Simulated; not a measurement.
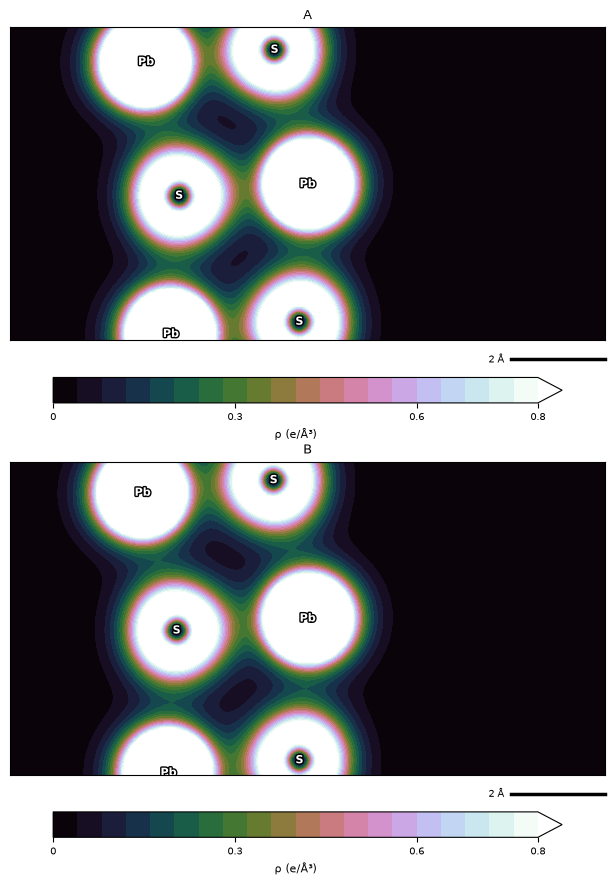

PbS. The valence charge density (pseudo) of two cells that differ in size and shape, on the (11̄0) plane of each (indices in the axes of the calculation cell), at one length scale and on one colour scale: B has 52.9 Å³ an atom and A 48.9.

Space group C2/m.

All numbers below come from DFT, PBEsol, PAW with the program's default frozen-core files, scalar-relativistic.

Core electrons are frozen (PAW), and the valence fields are smoothed inside the atomic spheres.

### What changes from the larger cell to the smaller?

From the larger cell to the smaller, the shortest Pb–S contact goes from 2.81 to 2.75 Å, and the density at its midpoint from 0.31 to 0.34 e/Å³; the pressure goes from −2.4 to −0.5 GPa; the Kohn–Sham gap goes from 1.4 eV to 1.2 eV.

Cost: of two timed runs behind this (inputs of 4 atoms), the shorter took 19 s of wall time and the longer 22 s, on one thread of Arm Neoverse V1 or Arm Neoverse V2. The hosts were shared, so the times are rough. The program was a development build.
